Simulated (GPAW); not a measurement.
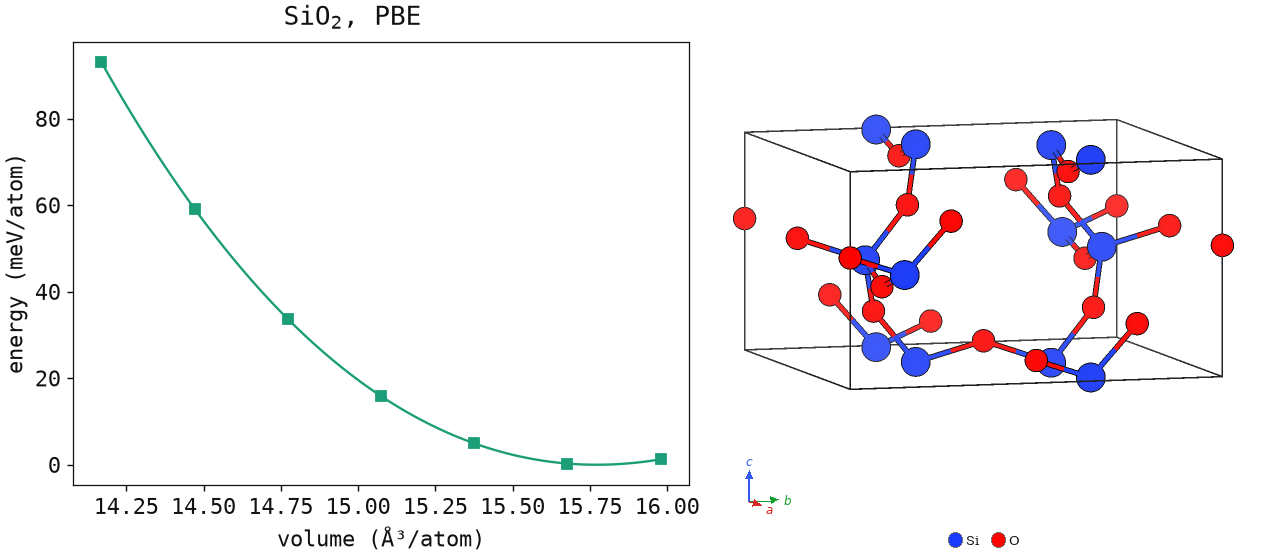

Plotted: energy against volume for SiO₂, space group Ama2 (No. 40). The conventional cell is drawn beside the plot.

Structure:
```
CELL_PARAMETERS angstrom
8.27706 0.00000 0.00000
0.00000 4.40434 2.48102
0.00000 -4.40434 2.48102
ATOMIC_POSITIONS crystal
Si 0.06267 0.65976 0.33133
Si 0.56267 0.33133 0.65976
Si 0.43733 0.65976 0.33133
Si 0.93733 0.33133 0.65976
O 0.95668 0.96807 0.53467
O 0.50000 0.39658 0.39658
O 0.04332 0.53467 0.96807
O 0.75000 0.42639 0.73877
O 0.45668 0.53467 0.96807
O 0.25000 0.73877 0.42639
O 0.54332 0.96807 0.53467
O 0.00000 0.39658 0.39658
```

How it was computed, with GPAW 26.7.0: PAW DFT in plane waves, on a grid or in atomic orbitals, no spin polarisation; energies at scaled volumes of the given cell, shape and fractions fixed, counted from the fit's minimum, third-order Birch-Murnaghan fit. Level: PBE.

- k mesh: 4×6×6
- occupations: Fermi–Dirac
- smearing width: 0.05 eV
- potentials: GPAW PAW data sets (gpaw data 1.2.1)
- wave cutoff: 800 eV
- program settings: basis pw

From this curve and the settings, what does the calculation give for the pressure at the same points?

The pressure falls from 20.28 GPa at volume 14.17 Å³/atom to −2.05 GPa at 15.98 Å³/atom, and changes sign near 15.76 Å³/atom.

```tsv
volume (Å³/atom)	pressure (GPa)
14.17	20.28
14.47	15.57
14.77	11.31
15.07	7.46
15.38	3.97
15.68	0.81
15.98	-2.05
```

Caveats: the atomic fractions, and in a volume scan the shape, are frozen while scaling, which makes layered, chain and framework solids too stiff.

Time and hardware: the PBE equation of state behind this (12 atoms in its input) took 18 min (wall time) on 4 MPI ranks of Arm Neoverse V1. The host was shared with other jobs.
